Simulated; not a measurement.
# Calculations on TiSi

## 1. Relaxation

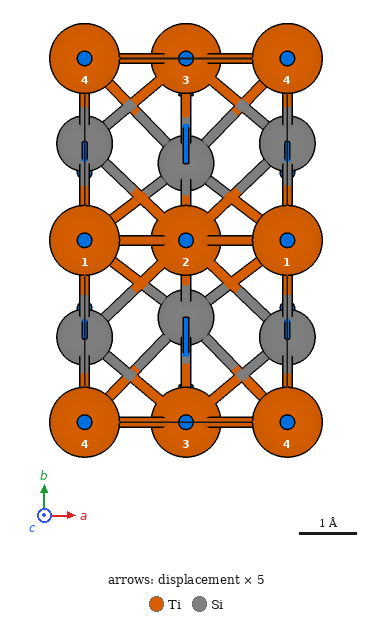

This is a relaxation of crystalline TiSi (set up in Pmm2) (coarse preliminary run). The starting structure is drawn; blue arrows show the displacements (the part carried along by the change of the cell is left out), 5 times their true length.

Style: ball-and-stick. Shown: the cell of the calculation, along the c axis.

Method: DFT r2SCAN, scalar-relativistic, plane waves, PAW.

The input:
```yaml
crystal:
  lattice:
    - [3.618, 0.0, 0.0]
    - [0.0, 6.492, 0.0]
    - [0.0, 0.0, 4.973]
  atoms:
    - { symbol: Ti, position: [0.0, 0.5, 0.0] }
    - { symbol: Ti, position: [0.5, 0.5, 0.5] }
    - { symbol: Ti, position: [0.5, 0.0, 0.5] }
    - { symbol: Ti, position: [0.0, 0.0, 0.0] }
    - { symbol: Si, position: [0.0, 0.766, 0.625] }
    - { symbol: Si, position: [0.0, 0.234, 0.625] }
    - { symbol: Si, position: [0.5, 0.288, 0.078] }
    - { symbol: Si, position: [0.5, 0.712, 0.078] }
basis:
  ecutwfc: 500
kpoints:
  mp_grid: { grid: [6, 4, 4] }
hamiltonian:
  xc: r2scan
scf:
  occupations: { method: gaussian, width: 0.1 }
output:
  forces: true
  stress: true
  eigenvalues: true
relax:
  adjacent_minimum: "off"
  f_tol: 0.05
  max_steps: 80
  cell: { stress_tol: 0.5 }
```

Run as
```bash
dft run input.yaml --threads 2 --pin off --max-ram 5120MiB --backend cpu --events-out ev --progress --plain --runs-dir out
```

**Atoms of which element are displaced furthest, and by how much?**

Silicon: up to 0.33 Å, against 0.21 Å for titanium.

**Describe the change and its energy.**

The energy falls by 441 meV per atom in 7 accepted moves (9 points after the start). The largest force component goes from 3.4 to 0.0044 eV/Å. Pressure: 16.58 GPa at the start and 0.00 GPa at the end. The line search rejected the trial step at point 5 of the run, counted from 0. At 1 point the geometry stayed and the basis and grid were re-selected for the new cell (energy shift of 0.4 meV per atom at most each time). The largest moves relative to the cell, 0.33 Å, are those of Si5 and Si6. Si5 goes roughly along [0 −1 −3]. By element the largest moves are Si 0.33 Å, Ti 0.21 Å. The volume changes by −1.8 %, with a 3.618 → 3.694 Å (+2.1 %), b 6.492 → 7.633 Å (+17.6 %), c 4.973 → 4.069 Å (−18.2 %). Some distances before and after: Si7–Si8 2.753 → 3.817 Å, Si5–Si6 3.038 → 3.817 Å, Ti1–Si5 3.556 → 2.790 Å, Ti4–Si5 3.460 → 2.789 Å. Bond angles that change, for instance: Ti2–Si6–Ti3 151.1° → 180.0°, Ti3–Si6–Ti4 78.7° → 60.6°, Ti1–Si6–Ti2 73.8° → 60.6°. The space group (tolerance 0.01 Å) goes from Pmm2 (No. 25) to Cmmm (No. 65).

## 2. Relaxation

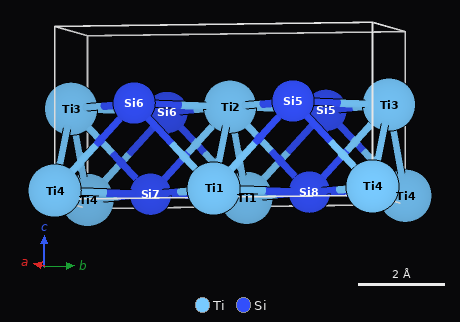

Starting structure of solid TiSi (set up in Cmmm). The picture is a ball-and-stick view of the cell of the calculation, seen from a free direction.

These are results of an electronic-structure code, DFT r2SCAN, scalar-relativistic, plane waves, PAW, not measurements.

The input:
```yaml
crystal:
  lattice:
    - [3.6939556298, 0.0, 0.0]
    - [0.0, 7.6332230865, 0.0]
    - [0.0, 0.0, 4.0688425459]
  atoms:
    - { symbol: Ti, position: [0.0, 0.5, 0.050640159] }
    - { symbol: Ti, position: [0.5, 0.5, 0.5506612295] }
    - { symbol: Ti, position: [0.5, 0.0, 0.5506942356] }
    - { symbol: Ti, position: [0.0, 0.0, 0.0507943936] }
    - { symbol: Si, position: [0.0, 0.7499987713, 0.5507746646] }
    - { symbol: Si, position: [0.0, 0.2500012287, 0.5507746646] }
    - { symbol: Si, position: [0.5, 0.2499885374, 0.0508303265] }
    - { symbol: Si, position: [0.5, 0.7500114626, 0.0508303265] }
basis:
  ecutwfc: 500
kpoints:
  mp_grid: { grid: [10, 6, 10] }
hamiltonian:
  xc: r2scan
scf:
  occupations: { method: gaussian, width: 0.1 }
output:
  forces: true
  stress: true
  eigenvalues: true
relax:
  adjacent_minimum: "off"
  f_tol: 0.005
  max_steps: 80
  cell: { stress_tol: 0.05 }
```

Command:
```bash
dft run input.yaml --threads 2 --pin off --max-ram 5120MiB --backend cpu --events-out ev --progress --plain --runs-dir out
```

Where does the relaxation end?

Answer. No atom moves by more than 0.005 Å relative to the cell. Cell: a 3.694 → 3.626 Å (−1.8 %), b 7.633 → 7.615 Å (−0.2 %), c 4.069 → 4.168 Å (+2.4 %). Volume +0.3 %. Among the contacts that change: Ti1–Si5 2.789 → 2.823 Å, Ti1–Si7 2.656 → 2.629 Å, Ti1–Ti2 2.748 → 2.762 Å. The space group stays Cmmm (No. 65). After 4 accepted moves (6 points after the start) the energy has fallen by 1.4 meV per atom. The largest force component goes from 0.0044 to 0.00039 eV/Å. The pressure goes from −0.14 to 0.02 GPa. The line search rejected the trial step at point 3 of the run, counted from 0. At 1 point the geometry stayed and the basis and grid were re-selected for the new cell (energy shift of less than 0.05 meV per atom at most each time). Cost: 8.5 min on 2 threads of Arm Neoverse V2, on a shared host, peak memory 1 GiB.

History of the run:

```
step  E − E(0), meV/atom  largest force component, eV/Å  pressure, GPa  volume, Å³/atom                      note
   0                0.00                         0.0044          -0.14           14.341                          
   1               -0.51                         0.0021           0.00           14.334                          
   2               -1.18                         0.0122           0.76           14.307                          
   3               -0.21                         0.0418          -1.31           14.541                  rejected
   4               -1.34                         0.0057          -0.10           14.393                          
   5               -1.35                         0.0004           0.02           14.388                          
   6               -1.38                         0.0004           0.02           14.388  same geometry, new basis
```

The end point in the same view:

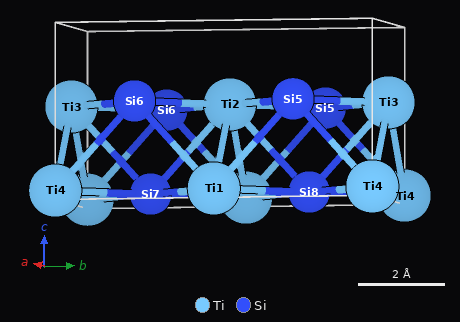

## 3. A change

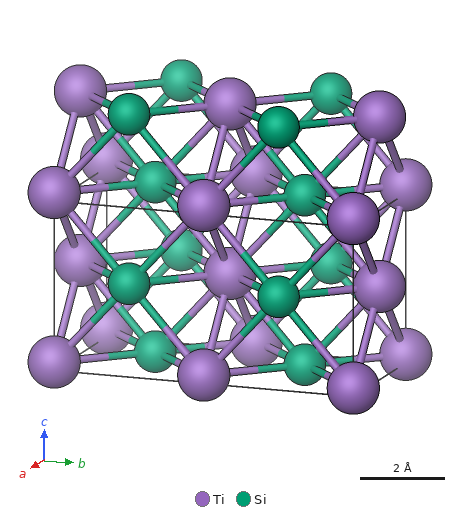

This is solid TiSi (set up in Cmmm). A ball-and-stick model of the cell of the calculation, repeated 1 × 1 × 2 with one cell outlined, seen slightly off an axis.

These are results of an electronic-structure code, DFT r2SCAN, scalar-relativistic, plane waves, PAW, not measurements. Settings: plane-wave cutoff 500 eV; occupations gaussian; smearing width 0.1 eV; no spin polarisation. The k-mesh is chosen for each cell (10×6×10, 12×6×8).

The variant: Every silicon atom is replaced by carbon, which gives TiC. Cell and atoms are relaxed again (to zero pressure within 0.1 GPa, forces under 0.01 eV/Å).

What does the calculation give for the changed structure?

The volume per atom goes from 14.39 to 10.64 Å³. Cell: a 3.626 → 3.120 Å (−14.0 %), b 7.615 → 5.774 Å (−24.2 %), c 4.168 → 4.723 Å (+13.3 %). Volume −26.1 %. The space group stays Cmmm (No. 65).

Drawn alike, the variant:

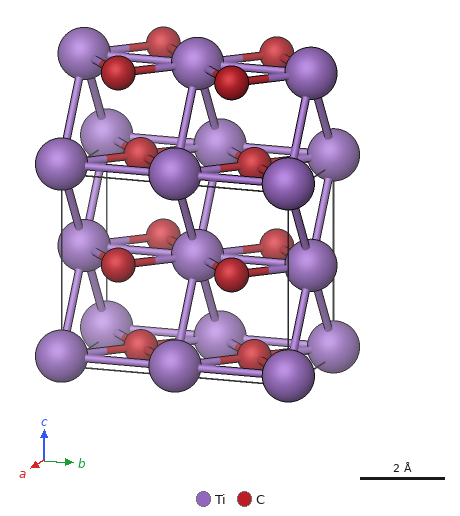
